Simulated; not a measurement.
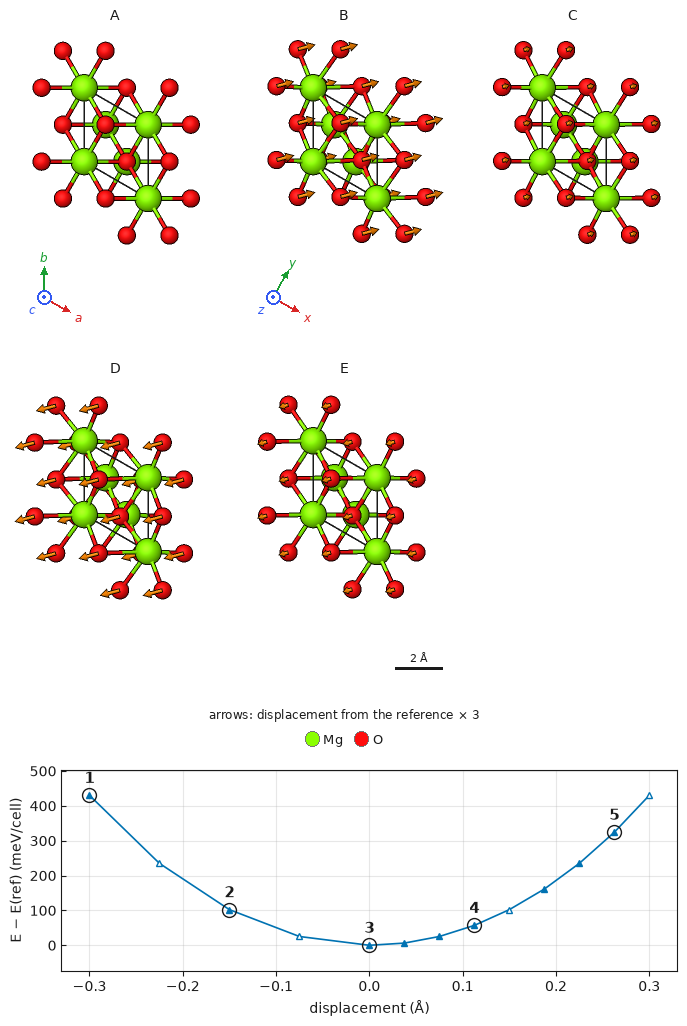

A scan of solid MgO2 (R-3m): the whole O sublattice is shifted rigidly, along Cartesian [1 1 0], all else fixed. The frames are shuffled; the numbered points of the plot belong to them. Hollow markers are points alike by symmetry, not computed again. Style: ball-and-stick. Shown: the conventional cell (3 times the calculation's cell), repeated 1 × 1 × 1 with one cell outlined, along the c axis. Orange arrows: displacements from the reference. Lengths and directions refer to the drawn axes.

Theory: DFT r2SCAN, scalar-relativistic, plane waves, PAW. Settings: plane-wave cutoff 500 eV; k-point mesh 12 × 12 × 12; occupations gaussian; smearing width 0.05 eV; no spin polarisation. Energies (free energies at the smearing named) are counted from the relaxed crystal.

### Which frame belongs to which numbered point?

Point 1 is frame D (the displacement −0.30 Å, 430 meV/cell); 2 is frame E (the displacement −0.15 Å, 102 meV/cell); 3 is frame A (the displacement 0.00 Å, 0 meV/cell); 4 is frame C (the displacement 0.1125 Å, 57 meV/cell); 5 is frame B (the displacement 0.2625 Å, 324 meV/cell). Of the computed points the lowest is at the displacement 0.00 Å, 0 meV/cell. At the ends of the scan the energy is 430 meV/cell (−0.30 Å) and 430 meV/cell (0.30 Å). The curvature at zero is about 9 eV/Å² per cell. The well is symmetric. The distortion takes the space group from R-3m to P1.

Time and hardware: 9 of the runs behind this (r2SCAN single point; inputs of 3 atoms) took 3.2 to 28 s of wall time each (median 26 s), on one thread of AMD EPYC 9R45 (Zen 5). Launch command: `dft run input.yaml --threads 1 --pin off --max-ram 2560MiB --backend cpu --events-out ev --progress --plain --runs-dir out`. The hosts were shared with other jobs. The program was a development build.
